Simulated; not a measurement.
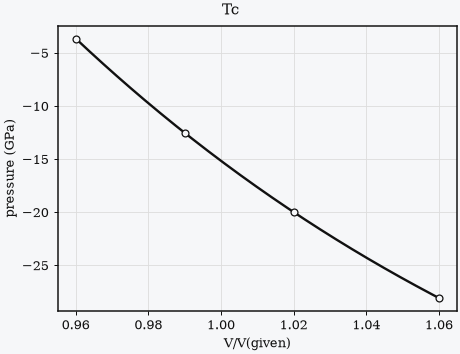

The figure shows the pressure against V/V(given) for Tc, space group Fm-3m (No. 225).

Structure:
```yaml
crystal:
  lattice:
    - [0.00000, 1.95000, 1.95000]
    - [1.95000, 0.00000, 1.95000]
    - [1.95000, 1.95000, 0.00000]
  atoms:
    - { symbol: Tc, position: [0.00000, 0.00000, 0.00000] }
```

Method: periodic Kohn-Sham DFT of a crystal at fixed atoms, scaled to the stated factor times the given cell; pressure positive in compression. Level: PBEsol.

```tsv
setting	value
method	frozen-core PAW
relativity	scalar
k mesh	18×18×18
occupations	Fermi–Dirac
smearing width	0.03 eV
wave cutoff	500 eV
PAW set	soft_2
```

V(given) is 14.83 Å³/atom.

> How does the pressure vary with V/V(given)?

It falls from −3.6 GPa at V/V(given) 0.96 to −28.1 GPa at 1.06.

Limits of the calculation: PAW files made with PBE; the volumes run don't bracket the minimum of the energy, so any equilibrium value is extrapolated.

The computed values:

```
V/V(given)  pressure (GPa)
      0.96            -3.6
      0.99           -12.5
      1.02           -20.0
      1.06           -28.1
```

Cost: 4 timed runs behind this took 1.4 to 2.2 s of wall time each, on one thread of Intel Xeon 6975P-C (Granite Rapids). Launch command: `dft run input.yaml --threads 1 --pin off --max-ram 3072MiB --backend cpu --events-out ev --progress --plain --runs-dir out`. The hosts were shared with other jobs. The program was a development build.
